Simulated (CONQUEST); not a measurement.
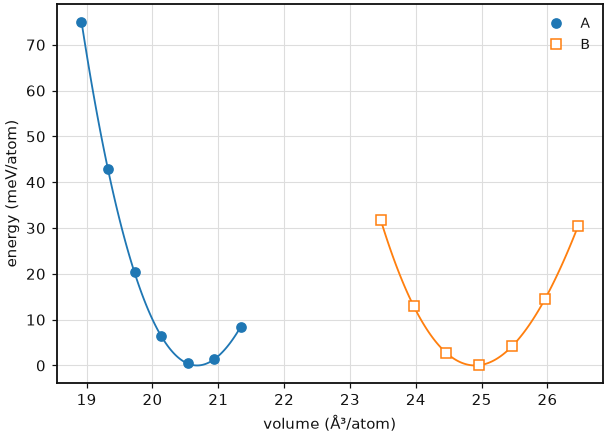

The figure compares two calculations of the energy against volume, each curve from its own zero. The first is for MoSe₂, space group P6_3/mmc (No. 194).

The cell holds 12 atoms.

How it was computed, with CONQUEST 1.3: DFT in numerical atomic orbitals with pseudopotentials, no spin polarisation; energies at scaled volumes of the given cell, shape and fractions fixed, counted from the fit's minimum, third-order Birch-Murnaghan fit. Level: LDA.

```csv
setting,value
k mesh,5×3×2
occupations,Fermi–Dirac
smearing width,0.05 eV
potentials,PseudoDojo NC LDA
program settings,"basis DZP, grid points 32,60,128"
```

In the second, Se is replaced by Te on all its sites, which gives Te₂Mo in the same structure. The second calculation uses k mesh 4×3×1.

### Which of A and B is the second calculation, and what did the change do?

B. The equilibrium volume rises from 20.68 to 24.90 Å³/atom (+20 %) and the bulk modulus falls from 136 to 111 GPa (−18 %).

For MoSe₂, limits of the calculation: shape and atomic fractions are frozen while scaling, which makes layered, chain and framework solids too stiff.

For Te₂Mo, limits of the calculation: coarse k mesh; shape and atomic fractions are frozen while scaling, which makes layered, chain and framework solids too stiff.

V0 and the bulk modulus come from third-order Birch–Murnaghan fits.

Of two timed runs behind this (LDA equation of state), the shorter needed 22 min of wall time and the longer 26 min, on one thread of Intel Xeon 6975P-C (Granite Rapids) or Intel Xeon Platinum 8175M (Skylake/Cascade Lake). The hosts were shared, so the times are rough.
